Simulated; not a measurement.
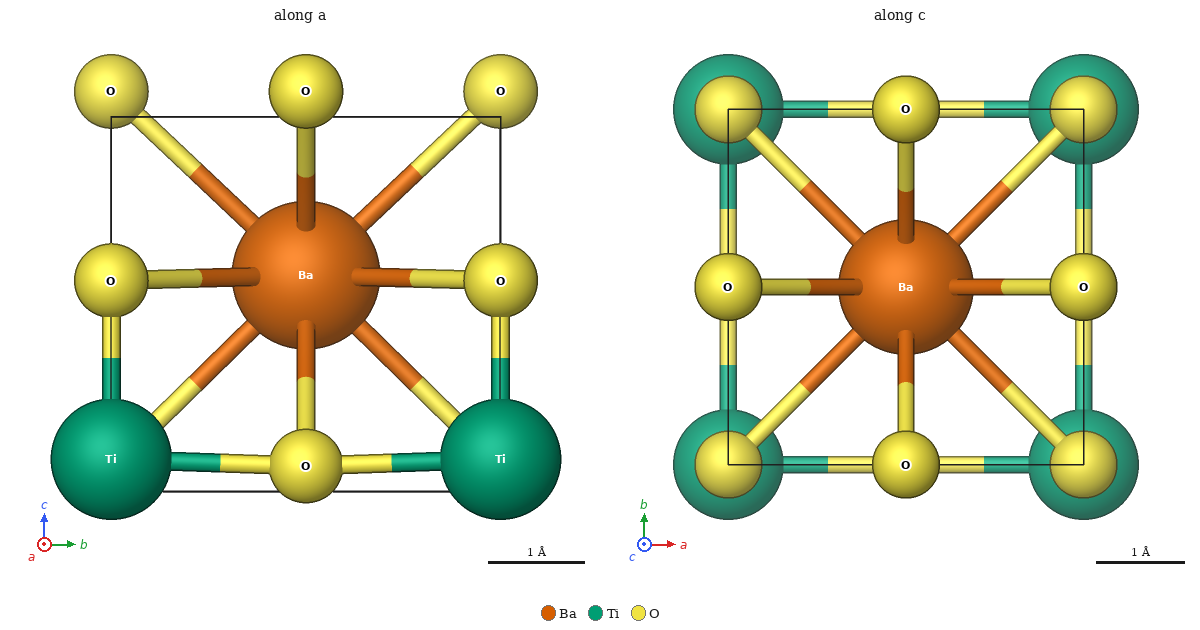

An orthographic ball-and-stick view of the structure, along the a axis and along the c axis. The wireframe shows the conventional unit cell.

BaTiO₃, space group P4mm (No. 99), a = 4.07 Å, b = 4.07 Å, c = 3.92 Å, α = 90.00°, β = 90.00°, γ = 90.00°.

All computed values are from DFT PBEsol, scalar-relativistic, plane waves, PAW. Settings: plane waves up to 420 eV, an 8×8×8 k-point grid, Gaussian smearing of 0.02 eV, no spin polarisation.

Metal or not?

A semiconductor at this level, with a gap of 1.71 eV.

What is the computed pressure?

The computed pressure is -5.5 GPa (stretched: it would shrink). The stress isn't hydrostatic: its largest component is 8.3 GPa in size.

The initial geometry was a structure listed in the Materials Project. Later steps of the study changed the cell or its atoms. It went into a calculation with the program.

At this level of theory the cell isn't at rest (stretched, at -6 GPa), so its distances can differ from those at equilibrium, the more so the softer the solid.

Cost: the run behind this (5 atoms in its input) needed 33 s on one thread of Intel Xeon Platinum 8259CL (Skylake/Cascade Lake), with a peak memory of 0.5 GiB. The host was shared with other jobs. The program was a development build.
